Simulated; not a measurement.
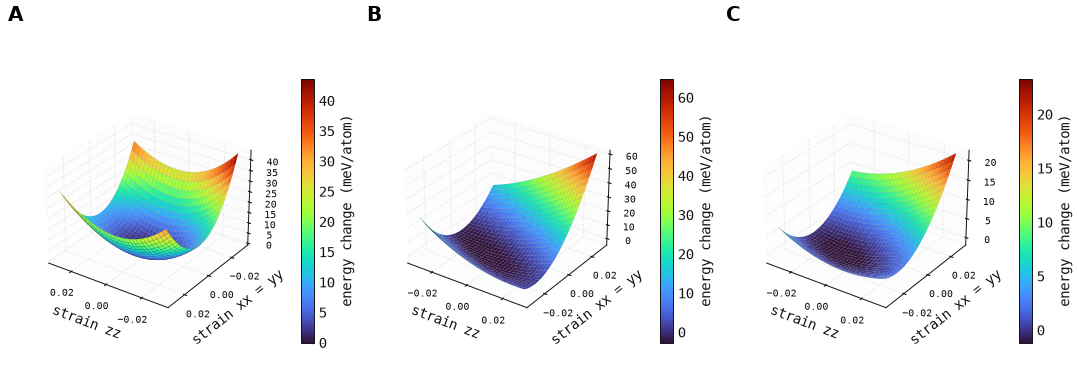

Each panel shows the map of the energy change over strain zz and strain xx = yy for one of these solids: Ag, Fm-3m (No. 225), 17.1 Å³/atom; Ge, P6_3/mmc (No. 194), 22.8 Å³/atom; Na₂Te, Fm-3m (No. 225), 32.6 Å³/atom.

Computed with an electronic-structure code: biaxial strain in the xy plane and strain along z of a crystal, fractional coordinates fixed, by plane-wave density functional theory with PAW datasets, free energies less that of the undisturbed cell, pressure positive in compression. Level: PBEsol, no spin polarisation.

### Which panel belongs to which solid?

A is Ge (energy change from 0.00 meV/atom to 43.57 meV/atom); B is Ag (energy change from −2.68 meV/atom to 64.70 meV/atom); C is Na₂Te (energy change from −1.16 meV/atom to 23.26 meV/atom).

For Ag, limits of the calculation: reference crystal is not relaxed.

For Na₂Te, limits of the calculation: reference crystal is not relaxed.

Cost: 75 of the runs behind this (PBEsol single point) took 1.8 to 8.7 s of wall time each (median 4.6 s), on 1 to 2 threads of various AMD EPYC, Arm Neoverse and Intel Xeon processors. The hosts were shared with other jobs. The program was a development build.
